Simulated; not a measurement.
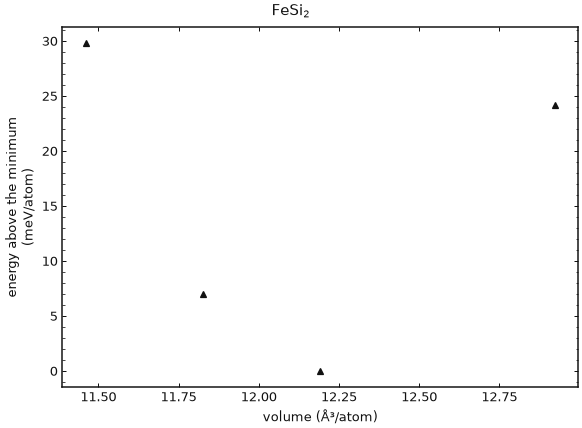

The plot gives the computed energy above the minimum against volume for FeSi₂, space group P4/mmm (No. 123).

Cell as given: a = 2.676 Å, b = 2.676 Å, c = 5.106 Å, α = 90.00°, β = 90.00°, γ = 90.00°; 3 atoms.

Method: third-order Birch-Murnaghan fit to density functional energies at scaled volumes of the given relaxed cell, shape and atoms relaxed at each volume (as far as symmetry leaves them free); energies count from the fitted minimum; plane waves with PAW datasets, Γ-centred k mesh. Level: PBEsol, no spin polarisation.

- wave cutoff: 420 eV
- k mesh: 16×16×8
- occupations: Gaussian
- smearing width: 0.1 eV

The point at volume 12.557 Å³/atom is left out of the plot. What does the calculation give there?

```json
{"volume (Å³/atom)": "12.557", "energy above the minimum (meV/atom)": "6.4"}
```

Keep in mind: no spin polarisation, a magnetic state may lie lower.

Timing: 5 of the runs behind this (inputs of 3 atoms) took 70 to 88 s of wall time each (median 74 s), on one thread of Intel Xeon at 2.5 GHz (Skylake/Cascade Lake). The hosts were shared, so the times are rough. The program was a development build.
